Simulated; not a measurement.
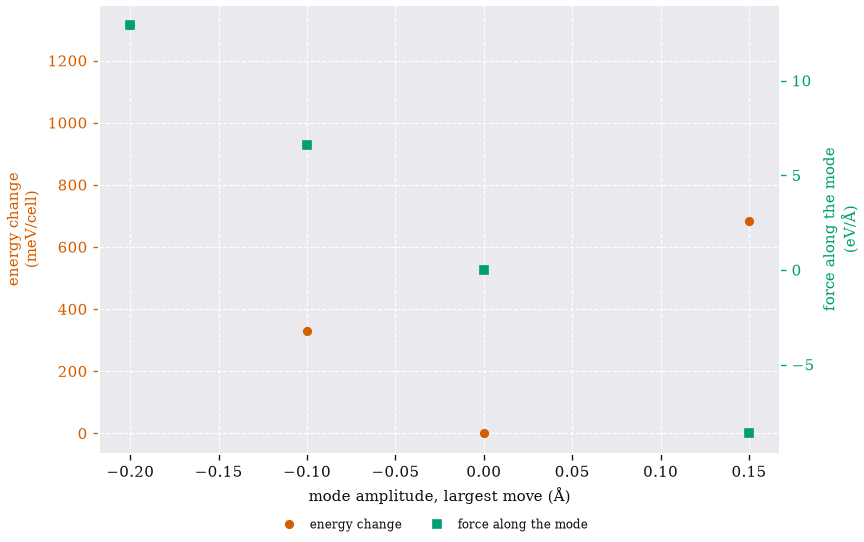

The picture above shows the energy change and force along the mode against mode amplitude for WSe₂, space group P6_3/mmc (No. 194).

Structure:
```xyz
6
Lattice="3.2712 0.0000 0.0000 -1.6356 2.8329 0.0000 0.0000 0.0000 13.2207" Properties=species:S:1:pos:R:3 pbc="T T T"
W     0.0000    1.8886    3.3052
W     1.6356    0.9443    9.9155
Se    0.0000    1.8886    8.2416
Se    1.6356    0.9443    1.6312
Se    0.0000    1.8886   11.5894
Se    1.6356    0.9443    4.9791
```

Displacement pattern for amplitude 1 (x, y, z for each atom, in the order of the cell):
| atom | x | y | z |
| --- | --- | --- | --- |
| W1 | 0.00 | 0.00 | 0.00 |
| W2 | −0.61 | −0.61 | 0.00 |
| Se3 | 0.71 | 0.71 | 0.00 |
| Se4 | 0.00 | 0.00 | 0.00 |
| Se5 | 0.71 | 0.71 | 0.00 |
| Se6 | 0.00 | 0.00 | 0.00 |

How it was computed, with an electronic-structure code: a normal mode of the cell frozen into a crystal at growing amplitude, by plane-wave density functional theory with PAW datasets, free energies less that of the undisturbed cell; scalar-relativistic. Level: PBEsol, no spin polarisation.

- wave cutoff: 420 eV
- k mesh: 12×12×2
- occupations: Gaussian
- smearing width: 0.05 eV
- k shift: (0, 0, 0) (mesh steps)
- start: relaxed

Question: Does the undistorted structure sit at the bottom of the curve?

Answer: Yes: the energy rises on both sides of the starting structure, which is therefore a minimum along this path.

Question: What does the force along the mode do across the range?

Answer: It falls from 12.9 eV/Å at mode amplitude −0.20 Å to −8.6 eV/Å at 0.15 Å, and changes sign near 0.00 Å.

The computed values:

| mode amplitude, largest move (Å) | energy change (meV/cell) | force along the mode (eV/Å) |
| --- | --- | --- |
| −0.20 | 1314.5 | 12.9 |
| −0.10 | 330.3 | 6.6 |
| 0.00 | 0.0 | 0.0 |
| 0.15 | 683.2 | −8.6 |

Run times: 4 of the runs behind this (PBEsol single point; inputs of 6 atoms) took 12 to 75 s of wall time each, on 2 threads of Arm Neoverse V1. Launch command: `dft run input.yaml --threads 2 --pin off --max-ram 5120MiB --backend cpu --events-out ev --progress --plain --runs-dir out`. The hosts were shared, and the program was a development build.
